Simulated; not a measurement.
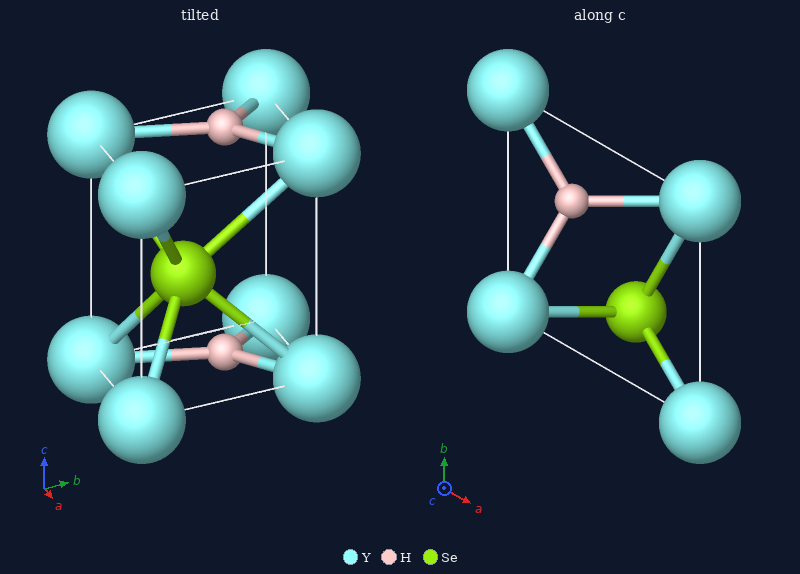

The figure gives a ball-and-stick picture of the atoms, viewed slightly off an axis and along the c axis. One conventional unit cell is framed, with atoms on its boundary repeated.

YHSe, space group P-6m2 (No. 187), a = 3.839 Å, b = 3.839 Å, c = 3.781 Å, α = 90.00°, β = 90.00°, γ = 120.00°. Source of the structure: a structure listed in the Materials Project. The cell was then strained or its atoms displaced on purpose. The program was used for an electronic-structure calculation on it.

This one geometry was computed with an electronic-structure code (DFT, plane waves, PAW) at three levels of theory: PBE, HSE06 and r2SCAN. It was relaxed with r2SCAN and then strained.

Q: How does the band gap change with the level of theory?

A: PBE: a gap of 1.20 eV, indirect; r2SCAN: a gap of 1.69 eV, indirect; HSE06: a gap of 1.92 eV, indirect.

Q: Collect the results in a table.

A:
| level | cutoff (eV) | k-mesh of the run's cell | gap (eV) | pressure (GPa) |
| --- | --- | --- | --- | --- |
| PBE | 420 | 12×12×6 | 1.20 | 3.4 |
| HSE06 | 420 | 6×6×4 | 1.92 | 2.4 |
| r2SCAN | 500 | 12×12×6 | 1.69 | 3.4 |

Gaps are taken on the k-mesh, the band path or extra points of each run.

Wall time of the runs with 3 atoms in the input: PBE single point, 1.1 s; r2SCAN single point, 2.1 s; HSE06 single point, 16 s. They ran on 4 threads of Intel Xeon 6975P-C (Granite Rapids). Each time covers all that its run computed. The hosts were shared, so the times are rough. The program was a development build.
